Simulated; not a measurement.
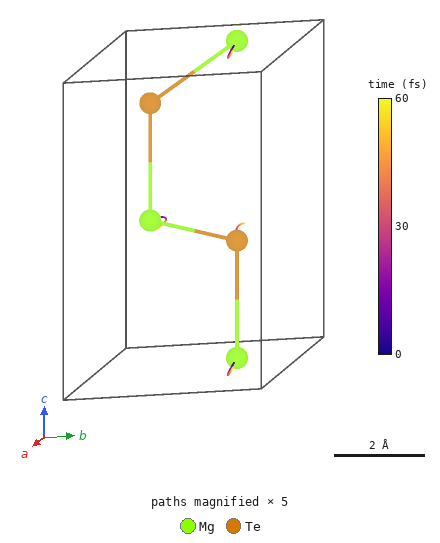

Molecular dynamics of a 4-atom cell of MgTe (set up in P6_3mc), 60 fs long. Lines trace each atom's path, coloured by time; spheres stand at the starting positions. The excursions are magnified 5 times. Seen slightly off an axis in the simulation cell.

These are results of DFT, PAW plane waves, PBE, not measurements. Settings: plane-wave cutoff 420 eV; k-point mesh 4 × 4 × 2; Fermi-Dirac smearing 0.05 eV; constant energy (NVE); velocities drawn for 300 K; time step 3 fs.

Input file:
```yaml
crystal:
  lattice:
    - [4.504711, 2.9e-07, 0.0]
    - [-2.25235575, 3.90119886, 0.0]
    - [0.0, 0.0, 7.33752]
  atoms:
    - { symbol: Mg, position: [0.3333, 0.6667, 0.0] }
    - { symbol: Mg, position: [0.6666, 0.3333, 0.5] }
    - { symbol: Te, position: [0.3333, 0.6667, 0.37] }
    - { symbol: Te, position: [0.6666, 0.3333, 0.87] }
kpoints:
  mp_grid: { grid: [4, 4, 2] }
magnetization:
  spin_polarized: false
scf:
  occupations: { method: fermi_dirac, width: 0.05 }
hamiltonian:
  pseudopotentials: { kind: paw }
  xc: pbe
basis:
  ecutwfc: 420
md:
  timestep: 3.0
  n_steps: 20
  ensemble: nve
  temperature: 300.0
  initial_velocities: maxwell_boltzmann
  seed: 847940
```

Command:
```bash
dft run input.yaml --threads 2 --pin off --max-ram 2560MiB --backend cpu --events-out ev --progress --plain --runs-dir out
```

Q: How do the atoms move?

A: Root-mean-square distances from the starting positions over the second half, with the common drift of all atoms taken out: Mg 0.13 Å, Te 0.06 Å. The run lasts only 60 fs, too short to tell vibration from diffusion. With so few atoms the kinetic temperature swings widely, between 60 and 300 K; its mean in the second half is 130 K. The potential energy still changes at the end, so equilibrium isn't shown. The potential energy in the second half lies on average 16.3 meV per atom above the first frame.

Cost: 65 s on 2 threads of Intel(R) Xeon(R) Platinum 8259CL CPU @ 2.50GHz (Skylake/Cascade Lake) (shared host), peak memory 0.53 GiB.
